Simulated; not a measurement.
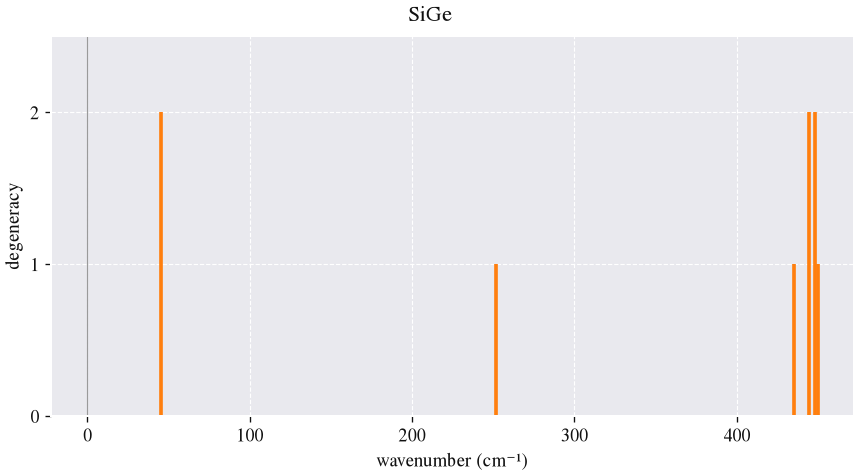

Method: harmonic phonon frequencies at the zone centre with atoms at rest in the given cell, without the long-range term of polar modes, the three translations left out, imaginary frequencies are negative; plane waves with PAW datasets, Γ-centred k mesh. Level: PBEsol, no spin polarisation.

wave cutoff 420 eV; k mesh 12×12×6; occupations Gaussian; smearing width 0.01 eV; pressure 11 GPa; phonon method linear response.

Starting cell:
```xyz
4
Lattice="3.7605 0.0000 0.0000 -1.8802 3.2567 0.0000 0.0000 0.0000 6.2283" Properties=species:S:1:pos:R:3 pbc="T T T"
Si    1.8802    1.0856    5.4438
Si    0.0000    2.1711    2.3297
Ge    1.8802    1.0856    3.1200
Ge    0.0000    2.1711    0.0059
```

Figure. Zone-centre optical phonon frequencies (the three acoustic modes are left out) for SiGe, space group P6_3mc (No. 186).

No frequency is imaginary, so the structure is stable to these displacements (zone-boundary modes weren't tested here). The highest mode lies at 450.1 cm⁻¹ (without the field of polar modes). The optical modes lie at 45.3 (×2), 251.6, 435.4, 444.7 (×2), 448.1 (×2), 450.1 cm⁻¹.

Caveats: a crossing between the sampled k points may be missed; gap may have closed between mesh points.

Input file:
```
crystal:
  lattice:
    - [3.7604704834, 0.0, 0.0]
    - [-1.8802352417, 3.2566629688, 0.0]
    - [0.0, 0.0, 6.2282596188]
  atoms:
    - { symbol: Si, position: [0.6666666667, 0.3333333333, 0.8740538812] }
    - { symbol: Si, position: [0.3333333333, 0.6666666667, 0.3740538812] }
    - { symbol: Ge, position: [0.6666666667, 0.3333333333, 0.5009451188] }
    - { symbol: Ge, position: [0.3333333333, 0.6666666667, 0.0009451188] }
basis:
  ecutwfc: 420
kpoints:
  mp_grid: { grid: [12, 12, 6] }
hamiltonian:
  xc: pbesol
scf:
  occupations: { method: gaussian, width: 0.01 }
output:
  eigenvalues: true
phonons:
  method: dfpt
  eigenvectors: true
```

Command:
```bash
dft run input.yaml --threads 1 --pin off --max-ram 3072MiB --backend cpu --events-out ev --progress --plain --runs-dir out
```

Cost: the PBEsol phonon run behind this needed 2.2 min on one thread of Intel Xeon Platinum 8488C (Sapphire Rapids), with a peak memory of 1.7 GiB. The host was shared with other jobs. The program was a development build.
